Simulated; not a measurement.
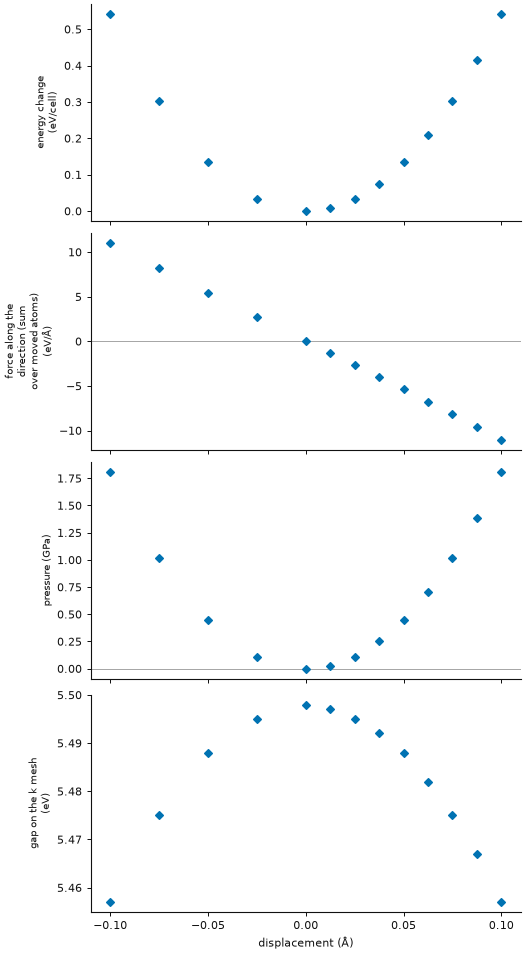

How it was computed, with an electronic-structure code: all atoms of one element of a crystal moved along a line, all else fixed, by plane-wave density functional theory with PAW datasets, free energies less that of the undisturbed cell, pressure positive in compression; scalar-relativistic. Level: LDA, no spin polarisation.

- wave cutoff: 420 eV
- k mesh: 6×6×4
- occupations: Gaussian
- smearing width: 0.05 eV
- k shift: (0, 0, 0) (mesh steps)
- start: relaxed
- moved element: Si
- direction: (−0.8073, 0, 0.5901) (Cartesian unit vector)

Starting cell:
```yaml
crystal:
  lattice:
    - [5.03870, 0.00000, 0.00000]
    - [-2.51935, 4.36364, 0.00000]
    - [0.00000, 0.00000, 5.52485]
  atoms:
    - { symbol: Si, position: [0.00000, 0.50000, 0.33333] }
    - { symbol: Si, position: [0.50000, 0.50000, 0.66667] }
    - { symbol: Si, position: [0.50000, 0.00000, 0.00000] }
    - { symbol: O, position: [0.58439, 0.79220, 0.83333] }
    - { symbol: O, position: [0.79220, 0.58439, 0.50000] }
    - { symbol: O, position: [0.79220, 0.20780, 0.16667] }
    - { symbol: O, position: [0.41561, 0.20780, 0.83333] }
    - { symbol: O, position: [0.20780, 0.41561, 0.50000] }
    - { symbol: O, position: [0.20780, 0.79220, 0.16667] }
```

**Figure.** Energy change, force along the direction (sum over moved atoms), pressure and gap on the k mesh against displacement for SiO₂, space group P6_422 (No. 181).

The points at displacement −0.075, −0.025, 0.05 and 0.1 follow from computed ones by symmetry.

The energy rises on both sides of the starting structure, which is therefore the lowest of these points. The energy change is 0.5431 eV/cell at displacement −0.1000 Å and 0.5431 eV/cell at 0.1000 Å; the lowest computed point is at displacement 0.0000 Å (0.0000 eV/cell). The force along the direction (sum over moved atoms) falls from 11.1 eV/Å at displacement −0.1000 Å to −11.1 eV/Å at 0.1000 Å, and changes sign near 0.000 Å. The pressure goes from 1.812 GPa at displacement −0.1000 Å to 1.812 GPa at 0.1000 Å, not monotonically, with a low of −0.004 GPa at 0.0000 Å. The gap on the k mesh stays open and runs from 5.457 eV at displacement −0.1000 Å to 5.457 eV at 0.1000 Å, with its largest value, 5.498 eV, at 0.0000 Å.

Time and hardware: 9 of the runs behind this (LDA single point; inputs of 9 atoms) took 7.9 to 21 s of wall time each (median 9.6 s), on 2 threads of AMD EPYC (Zen 3) or virtual AMD Turin (Zen 5). Launch command: `dft run input.yaml --threads 2 --pin off --max-ram 5120MiB --backend cpu --events-out ev --progress --plain --runs-dir out`. The hosts were shared, and the program was a development build.
